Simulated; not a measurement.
System: ZnNi.

Input file:

```
crystal:
  lattice:
    - [2.9083, 0.0, 0.0]
    - [0.0, 2.9083, 0.0]
    - [0.0, 0.0, 2.9083]
  atoms:
    - { symbol: Zn, position: [0.5, 0.5, 0.5] }
    - { symbol: Ni, position: [0.0, 0.0, 0.0], spin: 1.06 }
hamiltonian:
  xc: pbe
  pseudopotentials: { kind: paw }
magnetization:
  spin_polarized: true
kpoints:
  mp_grid: { grid: [9, 9, 9] }
scf:
  occupations: { method: fermi_dirac, width: 0.05 }
output:
  forces: true
  stress: true
  eigenvalues: true
  write_density: true
  write_potential: true
  elf: true
  volumetric_format: npy
```

Run with:

```sh
dft run input.yaml --threads 2 --pin off --max-ram 5632MiB --backend cpu --events-out ev --progress --plain --runs-dir out
```

Below, planes, directions and counts refer to the conventional cell (a = 2.91 Å, b = 2.91 Å, c = 2.91 Å, α = 90.00°, β = 90.00°, γ = 90.00°).

Space group Pm-3m; computed pressure about −2 GPa in this cell; the program warned that a starting moment wasn't kept; spin-polarised.

The calculation used an electronic-structure code, Kohn-Sham DFT of a periodic cell, PBE, built-in PAW.

Question: What will maps of the valence pseudo-density and electron localisation function show?

Answer: Zn–Ni (2.52 Å): ρ at the midpoint is about 0.29 e/Å³; the ELF is about 0.25 at the midpoint: no shared electron pair shows on this line.

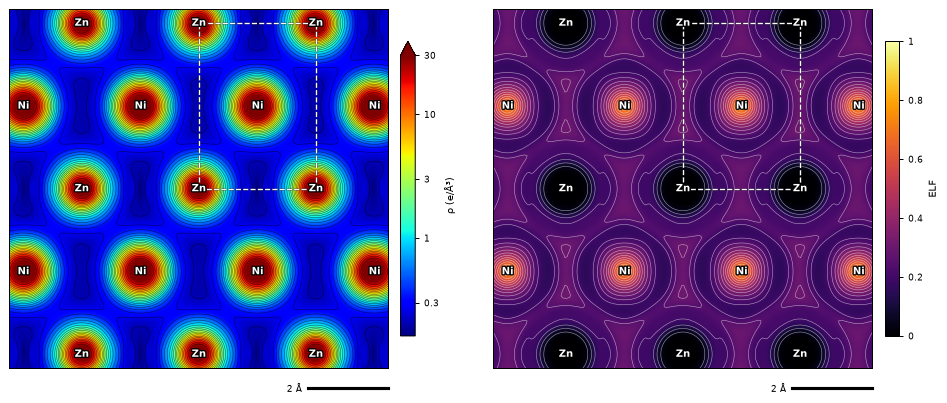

Computed valence pseudo-density and electron localisation function on the (11̄0) plane of the conventional cell, in this order. 

Cost: the PBE single point behind this (2 atoms in its input) took 2.3 s of wall time on 2 threads of Arm Neoverse V2, with a peak memory of 0.29 GiB. The host was shared with other jobs. The program was a development build.
